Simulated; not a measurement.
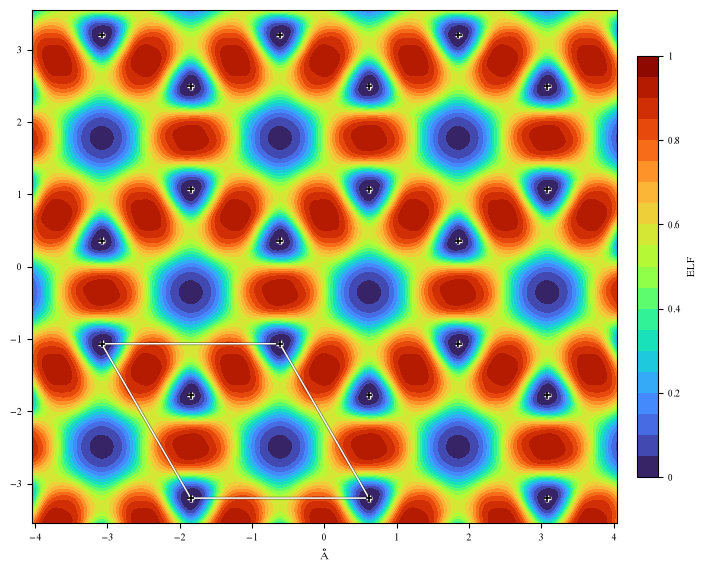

The ELF on a plane through atoms (crosses mark nuclei in the plane).

Method: DFT PBE+D3(BJ), scalar-relativistic, plane waves, PAW.

Candidates:
A. Al24Si (slab), a = 5.63 Å, b = 7.97 Å, c = 26.04 Å, α = 90.00°, β = 90.00°, γ = 90.00°. Relaxed with some atoms or directions held in place (force components of up to 0.4 eV/Å remain).
B. WS2, a = 3.15 Å, b = 3.15 Å, c = 12.15 Å, α = 90.00°, β = 90.00°, γ = 120.00°. Space group P6₃/mmc; a cell that goes back to a database of computed crystals (as listed there, or changed since), not necessarily the ambient phase.
C. C, a = 2.46 Å, b = 2.46 Å, c = 6.74 Å, α = 90.00°, β = 90.00°, γ = 120.00°. Space group P6₃/mmc.

Question: Which system is this?

Answer: Candidate C: C on the (001) plane of the conventional cell, which holds C. C–C (1.42 Å): the ELF peaks at about 0.95 between the atoms.

Time and hardware: 3 timed runs behind this (inputs of 4 to 25 atoms) took 53 to 92 s of wall time each, on 1 to 4 threads of Arm Neoverse V2 or Intel Xeon Platinum 8488C (Sapphire Rapids). The hosts were shared, and the program was a development build.
